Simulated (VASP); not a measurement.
**Hf: 7 runs along one coordinate**

System: Hf (P6₃/mmc, 2 atoms in the cell).
Method: Kohn-Sham DFT of a periodic cell, PBE, VASP PAW PBE potentials, recommended, no spin polarisation (VASP 6.6.1).

The 7 runs differ only in the geometry, by an even scaling of the cell at fixed fractional positions. The structure derives from an entry of the Crystallography Open Database.

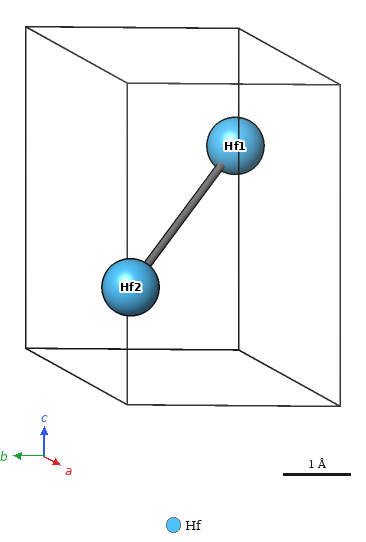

Figure 1. The structure of run 4 (ball-and-stick view of the cell of the calculation, seen at an oblique angle; atoms are numbered from 1 in the order of the input).

## INCAR of run 4
```
PREC     = Accurate       # precision mode
ENCUT    = 520            # plane-wave cutoff, eV
EDIFF    = 1E-7           # SCF threshold, eV
ISMEAR   = -1             # smearing method
SIGMA    = 0.05           # smearing width, eV
LREAL    = False          # projectors in reciprocal space
LASPH    = True           # aspherical terms in the spheres
NELM     = 60             # most SCF steps
ALGO     = Normal         # electronic algorithm
ISIF     = 2              # what is computed and relaxed
LWAVE    = False          # write WAVECAR
LCHARG   = False          # write CHGCAR
GGA      = PE             # functional
NBANDS   = 17             # bands
```

## KPOINTS of run 4
```
Automatic mesh
0
Gamma
  10 10 5
```

## POSCAR of run 4
```
Hf
1.0
    3.1967000000      0.0000000000      0.0000000000
   -1.5983500000      2.7684234083      0.0000000000
    0.0000000000      0.0000000000      5.0578000000
Hf
2
Direct
    0.6666666667      0.3333333333      0.7500000000
    0.3333333333      0.6666666667      0.2500000000
```

Command:
```bash
cat potpaw_PBE.64/Hf_pv/POTCAR > POTCAR
mpirun -np 1 vasp_std > vasp.out
```

Lattice vectors (Å) and fractional positions of run 4:
```
   3.196700    0.000000    0.000000
  -1.598350    2.768423    0.000000
   0.000000    0.000000    5.057800
Hf  0.666667  0.333333  0.750000
Hf  0.333333  0.666667  0.250000
```

Run 2 has the same physical settings and fractional positions; its lattice vectors (Å) are:
```
   3.153496    0.000000    0.000000
  -1.576748    2.731008    0.000000
   0.000000    0.000000    4.989443
```

## Results, with one run withheld

| run | volume per atom (Å³) | free energy per atom, from the lowest run given (meV) | pressure (GPa) |
| --- | --- | --- | --- |
| 1 | 21.037 | 31.43 | 7.63 |
| 2 | 21.485 | ? | ? |
| 3 | 21.933 | 3.63 | 2.43 |
| 4 | 22.380 | 0.00 | 0.15 |
| 5 | 22.828 | 2.45 | −1.92 |
| 6 | 23.276 | 10.45 | −3.82 |
| 7 | 23.723 | 23.51 | −5.55 |

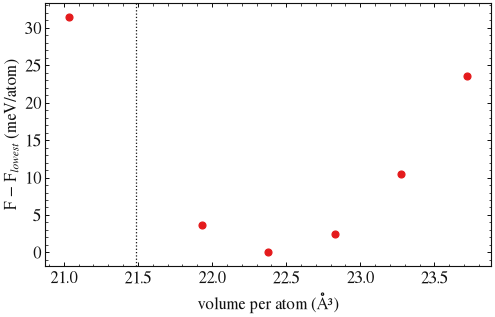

Figure 2. Free energy per atom of the runs given; the dotted line marks run 2.

What should run 2 give?

A cubic polynomial in V^(−2/3) (the Birch–Murnaghan form), fitted to the 6 runs given, misses them by at most 0.01 meV per atom. With x = V^(−2/3) − 0.12547 Å⁻², it reads F = 0.086293 − 663.66 x + 1.0758e+06 x² − 2.3435e+06 x³ (meV per atom). At run 2 it gives 13.90 meV per atom, and the run itself gives 13.90. The slope of the fit gives a pressure −dF/dV of 4.93 GPa there, and the run prints 4.91 GPa. The fit has its minimum at 22.418 Å³ per atom, where V d²F/dV² gives 108 GPa. Cell shape and fractional positions are held, so this is the stiffness under even scaling; the relaxed bulk modulus wasn't computed.

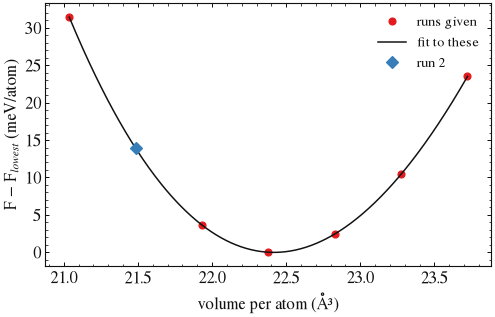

Figure 3. The fit and the withheld run.

## OSZICAR and lines of OUTCAR (run 2)
```
N       E                     dE             d eps       ncg     rms          rms(c)
DAV:   1     0.506873210809E+02    0.50687E+02   -0.11335E+04  1428   0.113E+03
DAV:   2    -0.185429700503E+02   -0.69230E+02   -0.67543E+02  1827   0.251E+02
DAV:   3    -0.204762939225E+02   -0.19333E+01   -0.19064E+01  1840   0.272E+01
DAV:   4    -0.204930223589E+02   -0.16728E-01   -0.16721E-01  1752   0.294E+00
DAV:   5    -0.204931618504E+02   -0.13949E-03   -0.13947E-03  1901   0.249E-01    0.665E+01
DAV:   6    -0.200079171873E+02    0.48524E+00   -0.44096E-01  1701   0.436E+00    0.395E+01
DAV:   7    -0.198366119736E+02    0.17131E+00   -0.75533E-01  1743   0.547E+00    0.192E+00
DAV:   8    -0.198271804784E+02    0.94315E-02   -0.47337E-02  1655   0.144E+00    0.223E-01
DAV:   9    -0.198272867111E+02   -0.10623E-03   -0.10628E-03  1944   0.229E-01    0.182E-01
DAV:  10    -0.198272738487E+02    0.12862E-04   -0.58546E-05  1666   0.516E-02    0.221E-01
DAV:  11    -0.198272769377E+02   -0.30890E-05   -0.61212E-06  1810   0.177E-02    0.121E-02
DAV:  12    -0.198272770349E+02   -0.97148E-07   -0.44233E-07  1732   0.432E-03
   1 F= -.19827277E+02 E0= -.19822595E+02  d E =-.936379E-02
[... from OUTCAR:]
  free energy    TOTEN  =       -19.82727703 eV
  energy without entropy =      -19.81791324  energy(sigma->0) =      -19.82259514
 E-fermi :   5.1798     XC(G=0): -11.4683     alpha+bet :-12.4197
  free  energy   TOTEN  =       -19.8272770349 eV
  energy  without entropy=      -19.8179132444  energy(sigma->0) =      -19.82259514
```

Notes: Spin–orbit coupling is left out, which matters for Hf.

Wall time of the runs with 2 atoms in the input: PBE single point, 19 s; PBE equation of state (6 runs), 19 to 32 s each. They ran on one MPI rank of Intel Xeon Platinum 8488C (Sapphire Rapids). Each time covers all that its run computed. The hosts were shared, so the times are rough.
